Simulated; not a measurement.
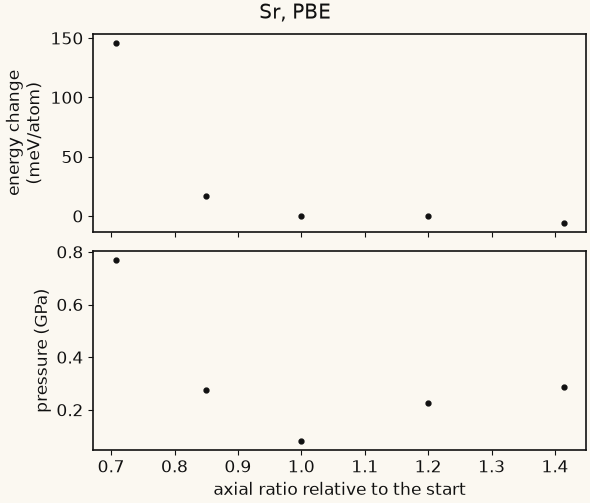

The plot gives the computed energy change and pressure against relative axial ratio for Sr, space group Im-3m (No. 229).

The given structure:
```yaml
crystal:
  lattice:
    - [-2.37523, 2.37523, 2.37523]
    - [2.37523, -2.37523, 2.37523]
    - [2.37523, 2.37523, -2.37523]
  atoms:
    - { symbol: Sr, position: [0.00000, 0.00000, 0.00000] }
```

Computed with an electronic-structure code: deformation of a crystal at fixed volume, lengths along the axis scaled against those across it, fractional coordinates fixed, by plane-wave density functional theory with PAW datasets, free energies less that of the undisturbed cell, pressure positive in compression; scalar-relativistic. Level: PBE, no spin polarisation.

```csv
setting,value
wave cutoff,420 eV
k mesh,20×20×20
occupations,Gaussian
smearing width,0.15 eV
k shift,"(0, 0, 0) (mesh steps)"
start,relaxed
path,tetragonal
axis direction,"(0, 0, 1) (Cartesian unit vector)"
```

The numbers behind the figure:

```json
{"axial ratio relative to the start": "0.707", "energy change (meV/atom)": "146", "pressure (GPa)": "0.768"}
{"axial ratio relative to the start": "0.850", "energy change (meV/atom)": "16", "pressure (GPa)": "0.275"}
{"axial ratio relative to the start": "1.000", "energy change (meV/atom)": "0", "pressure (GPa)": "0.082"}
{"axial ratio relative to the start": "1.200", "energy change (meV/atom)": "0", "pressure (GPa)": "0.224"}
{"axial ratio relative to the start": "1.414", "energy change (meV/atom)": "-6", "pressure (GPa)": "0.288"}
```

Timing: 5 of the runs behind this (PBE single point) needed 7.3 to 20 s of wall time each (median 18 s), on one thread (processor not recorded). The program was a development build.
